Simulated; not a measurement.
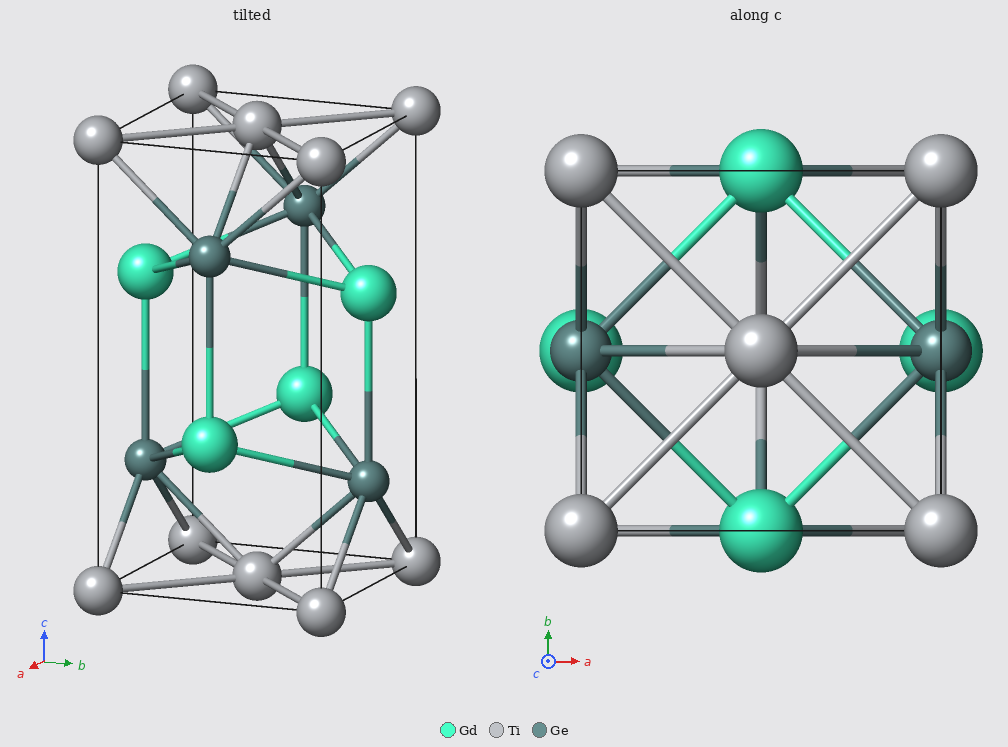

This ball-and-stick model is shown slightly off an axis and along the c axis. The wireframe shows the conventional unit cell. Cell: a = 4.07 Å, b = 4.07 Å, c = 7.78 Å, α = 90.00°, β = 90.00°, γ = 90.00°.

The initial geometry was a structure as deposited in the Crystallography Open Database. The cell was then set to another volume. It went into a calculation with the program.

> Describe the crystal.

The structure is one of GdTiGe. The atoms follow space group P4/nmm (No. 129); the Bravais lattice is primitive tetragonal. Prototype: PbFCl type. Atoms per cell: 6 (2 Gd, 2 Ti, 2 Ge). About every Gd there are five Ge at about 3.0 to 3.2 Å. Ti bonds to four Ti and four Ge (about 2.9 Å to Ti, 2.7 Å to Ge). The neighbours of Ge are five Gd and four Ti (about 3.0 to 3.2 Å to Gd, 2.7 Å to Ti). The bonds build a three-dimensional framework.

Level of theory and settings: DFT HSE06, scalar-relativistic, plane waves, PAW, wavefunction cutoff 420 eV, a 6×6×4 k-point grid, Gaussian smearing of 0.05 eV, collinear spins.

> Which atoms carry magnetic moments in this run, and how do they order?

The state reached is ferrimagnetic. Sizes: Gd 7.2 μB and Ti 0.9 μB; net moment 13.1 μB in the run's cell of 6 atoms.

> What is the electronic character?

No gap: in this calculation bands cross the Fermi level.

> Are forces and stress small enough to call this relaxed?

No. The largest force is 0.19 eV/Å, on Gd. The pressure is -0.2 GPa. The stress isn't hydrostatic: its largest component is 1.6 GPa in size.

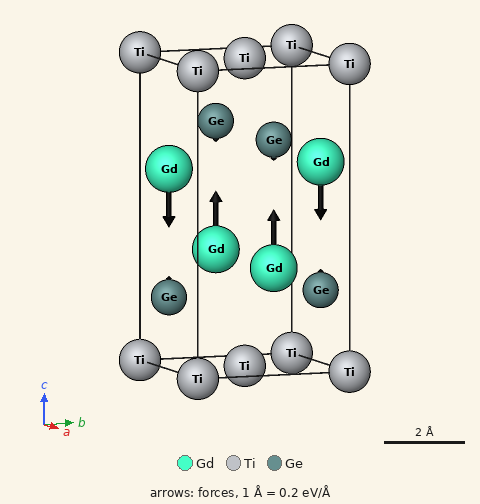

The forces as arrows. The run's cell of 6 atoms is drawn.

Time and hardware: the HSE06 single point behind this (6 atoms in its input) took 5 min on 4 threads of Arm Neoverse V2, with a peak memory of 6.4 GiB. Command: `dft run input.yaml --threads 4 --pin off --max-ram 8192MiB --backend cpu --events-out ev --progress --plain --runs-dir out`. The host was shared, so the time is rough. The program was a development build.
